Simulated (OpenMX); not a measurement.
## In2O3: 7 runs along one coordinate

System: In2O3 (R-3c, 10 atoms in the cell).
Method: Kohn-Sham DFT of a periodic cell, LDA, OpenMX 2013 LDA set, no spin polarisation (OpenMX 3.8.5).

The 7 runs differ only in the geometry, by an even scaling of the cell at fixed fractional positions. The structure derives from an entry of the Crystallography Open Database.

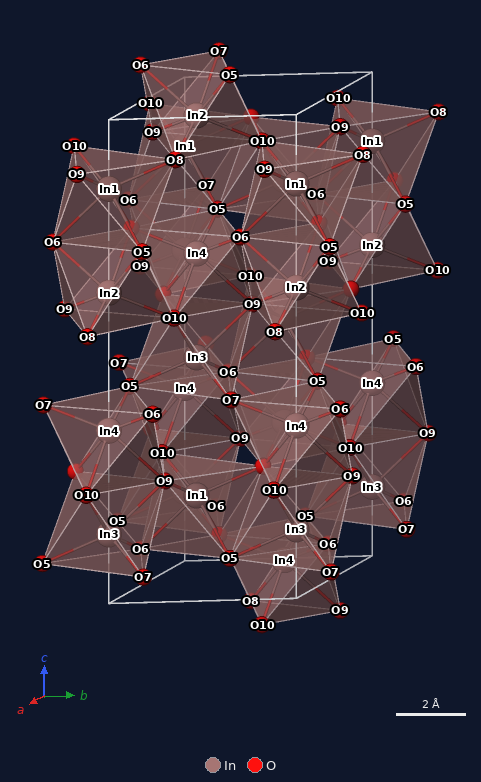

Figure 1. The structure of run 4 (polyhedral view of the cell 3 times as large as that of the calculation, set on its symmetry axes, seen slightly off an axis; polyhedra are completed across the faces of the cell; atoms are numbered from 1 in the order of the input). An atom can appear more than once, as a periodic image.

### Input of run 4
```
System.CurrrentDirectory             ./
System.Name                          In2O3
DATA.PATH                            ./DFT_DATA13
level.of.stdout                      1
level.of.fileout                     1
Species.Number                       2
<Definition.of.Atomic.Species
  In  In7.0-s3p2d2           In_CA13
  O   O6.0-s2p2d1            O_CA13
Definition.of.Atomic.Species>

Atoms.Number                         10
Atoms.SpeciesAndCoordinates.Unit     FRAC
<Atoms.SpeciesAndCoordinates
    1  In    0.8573100000    0.8573100000    0.8573100000   6.500  6.500
    2  In    0.6426900000    0.6426900000    0.6426900000   6.500  6.500
    3  In    0.1426900000    0.1426900000    0.1426900000   6.500  6.500
    4  In    0.3573100000    0.3573100000    0.3573100000   6.500  6.500
    5  O     0.0480000000    0.7500000000    0.4520000000   3.000  3.000
    6  O     0.7500000000    0.4520000000    0.0480000000   3.000  3.000
    7  O     0.4520000000    0.0480000000    0.7500000000   3.000  3.000
    8  O     0.9520000000    0.2500000000    0.5480000000   3.000  3.000
    9  O     0.2500000000    0.5480000000    0.9520000000   3.000  3.000
   10  O     0.5480000000    0.9520000000    0.2500000000   3.000  3.000
Atoms.SpeciesAndCoordinates>

Atoms.UnitVectors.Unit               Ang
<Atoms.UnitVectors
     2.7435000000    1.5839604635    4.8366666667
    -2.7435000000    1.5839604635    4.8366666667
     0.0000000000   -3.1679209270    4.8366666667
Atoms.UnitVectors>

scf.XcType                           LDA
scf.SpinPolarization                 off
scf.ElectronicTemperature            580.226
scf.energycutoff                     500.0
scf.maxIter                          100
scf.EigenvalueSolver                 band
scf.Kgrid                            7 7 7
scf.Mixing.Type                      rmm-diisk
scf.Init.Mixing.Weight               0.05
scf.Min.Mixing.Weight                0.001
scf.Max.Mixing.Weight                0.3
scf.Mixing.History                   25
scf.Mixing.StartPulay                8
scf.criterion                        1.0e-8
scf.stress.tensor                    on
MD.Type                              nomd
Band.dispersion                      on
Band.Nkpath                          9
<Band.kpath
    9   0.000000  0.000000  0.000000    0.500000  0.000000  0.000000  G L
    7   0.500000  0.000000  0.000000    0.500000  0.238167 -0.238167  L B1
    7   0.761833  0.500000  0.238167    0.500000  0.500000  0.500000  B Z
    8   0.500000  0.500000  0.500000    0.000000  0.000000  0.000000  Z G
   10   0.000000  0.000000  0.000000    0.369083  0.000000 -0.369083  G X
    4   0.630917  0.369083  0.000000    0.500000  0.500000  0.000000  Q F
    4   0.500000  0.500000  0.000000    0.630917  0.630917  0.238167  F P1
    6   0.630917  0.630917  0.238167    0.500000  0.500000  0.500000  P1 Z
    6   0.500000  0.000000  0.000000    0.761833  0.369083  0.369083  L P
Band.kpath>
```

Command:
```bash
openmx In2O3.dat -nt 1 > In2O3.std
```

Lattice vectors (Å) and fractional positions of run 4:
```
   2.743500    1.583960    4.836667
  -2.743500    1.583960    4.836667
   0.000000   -3.167921    4.836667
In  0.857310  0.857310  0.857310
In  0.642690  0.642690  0.642690
In  0.142690  0.142690  0.142690
In  0.357310  0.357310  0.357310
O   0.048000  0.750000  0.452000
O   0.750000  0.452000  0.048000
O   0.452000  0.048000  0.750000
O   0.952000  0.250000  0.548000
O   0.250000  0.548000  0.952000
O   0.548000  0.952000  0.250000
```

Run 6 has the same physical settings and fractional positions; its lattice vectors (Å) are:
```
   2.779603    1.604804    4.900314
  -2.779603    1.604804    4.900314
   0.000000   -3.209609    4.900314
```

### Results, with one run withheld

```csv
run,volume per atom (Å³),"free energy per atom, from the lowest run given (meV)",gap on the mesh (eV)
1,11.854,36.28,1.76
2,12.106,17.10,1.59
3,12.359,5.27,1.43
4,12.611,0.00,1.28
5,12.863,0.57,1.12
6,13.115,?,?
7,13.368,16.90,0.84
```

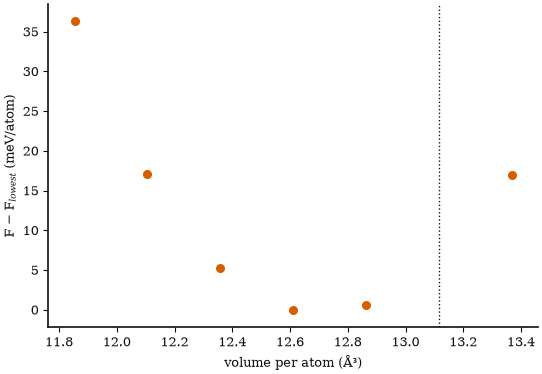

Figure 2. Free energy per atom of the runs given; the dotted line marks run 6.

Estimate the energy of run 6 from the others.

A cubic polynomial in V^(−2/3) (the Birch–Murnaghan form), fitted to the 6 runs given, misses them by at most 0.02 meV per atom. With x = V^(−2/3) − 0.18556 Å⁻², it reads F = 1.3565 + 1850.1 x + 4.7911e+05 x² + 8.7935e+05 x³ (meV per atom). At run 6 it gives 6.38 meV per atom, and the run itself gives 6.40. The fit has its minimum at 12.709 Å³ per atom, where V d²F/dV² gives 179 GPa. Cell shape and fractional positions are held, so this is the stiffness under even scaling; the relaxed bulk modulus wasn't computed. The gap on the mesh goes, without turning, from 1.76 eV in run 1 to 0.84 eV in run 7; run 6 has 0.98 eV. These are gaps of this functional on this mesh, which can miss the band edges; they aren't the measured gap.

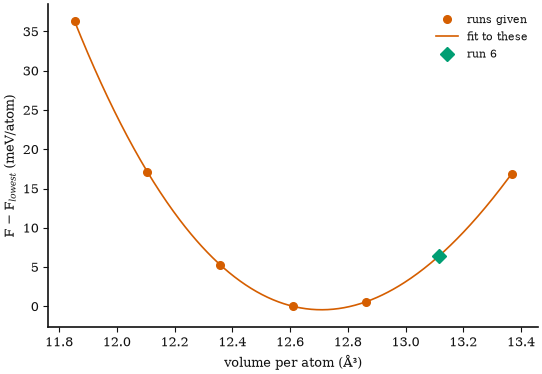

Figure 3. The fit and the withheld run.

### Some lines of the output (run 6)
```
[...]
  Cell_Volume =    885.067831843451 (Bohr^3)
        Total energy (Hartree) at MD = 1
   kloop=0
   kloop=1
   kloop=171
```

Notes: Points of doubt noted for this run: few d functions beyond semicore. With a small basis of atomic orbitals these values can differ much from converged plane-wave results.

Wall-clock times with 10 atoms in the input: LDA single point (6 runs), 7.6 to 8.3 min each; LDA band structure, 8.7 min. They ran on one thread of Arm Neoverse V1. The times give a sense of scale, and aren't a controlled comparison. The hosts were shared with other jobs, which can slow a run.
